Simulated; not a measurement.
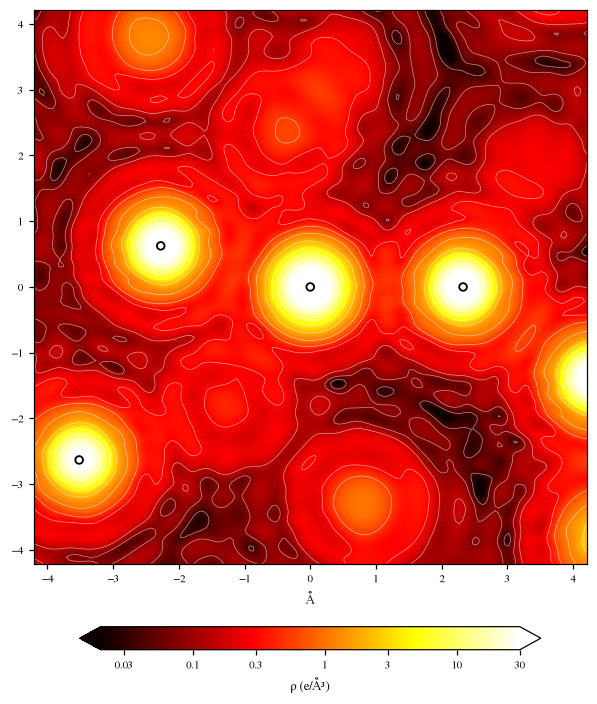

A point defect in Ge, in a 48-site supercell (relaxed): valence pseudo-density, on a plane through the defect site (centre) and two of its neighbours; periodic copies of the defect may show near the edges. Circles mark nuclei.

Host space group P4_32_12; k mesh 2×2×2, Gaussian smearing of 0.05 eV; spin-polarised. The whole host distorts in the relaxation (its database cell isn't a minimum at this level), so more than the defect changes. The defect started at one place with small seeded moments; other sites and spin states weren't tried.

Method: DFT PBE, scalar-relativistic, plane waves, PAW.

**Which defect is it: interstitial Cu, a germanium vacancy or interstitial Li?**

Interstitial Cu: the cell holds an extra atom off the host sites. Counted by group (filled d shells left out), the cell holds 1 valence electron more than the perfect one, and no moment. The electron count is odd, yet no moment remains: both spins share partly filled bands (by smearing, or filled at some k-points only), which isn't shown to be the ground state.

Time and hardware: 3 timed runs behind this (inputs of 48 to 49 atoms) took 7.8 s to 4.8 min of wall time each, on 8 threads of AMD EPYC 9R45 (Zen 5). Launch command: `dft run input.yaml --threads 8 --pin off --max-ram 16384MiB --backend cpu --events-out ev --progress --plain --runs-dir out`. The machines were shared, and the program was a development build.
